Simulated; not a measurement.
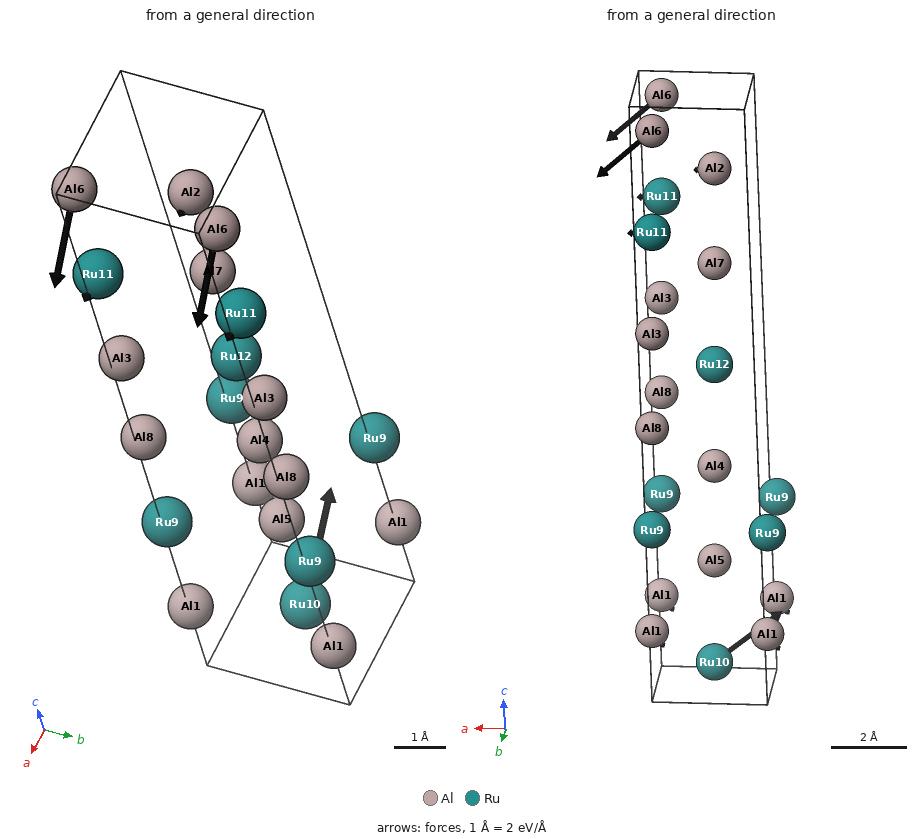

This spheres-only model is shown from two general directions. One simulation cell is framed, with atoms on its boundary repeated. The arrows are the computed forces on the atoms.

System: Al$_{2}$Ru. Run with DFT r2SCAN, scalar-relativistic, plane waves, PAW and these settings: a kinetic-energy cutoff of 500 eV, a 15×15×3 sampling of the Brillouin zone, Gaussian smearing of 0.15 eV, no spin polarisation.

### Could this be the end point of a relaxation?

No. The atoms still feel forces of up to about 3.8 eV/Å, far above a usual threshold of 0.01 to 0.03 eV/Å.

### Which atom has the biggest force on it?

Ru10, about 3.8 eV/Å.

The structure comes from a structure listed in the Materials Project. The cell was then strained or its atoms displaced on purpose. It was run through an electronic-structure code as a DFT input.

Timing: the r2SCAN single point behind this (12 atoms in its input) took 2.2 min (wall time) on 2 threads of virtual AMD Turin (Zen 5), with a peak memory of 1.8 GiB. The host was shared, and the program was a development build.
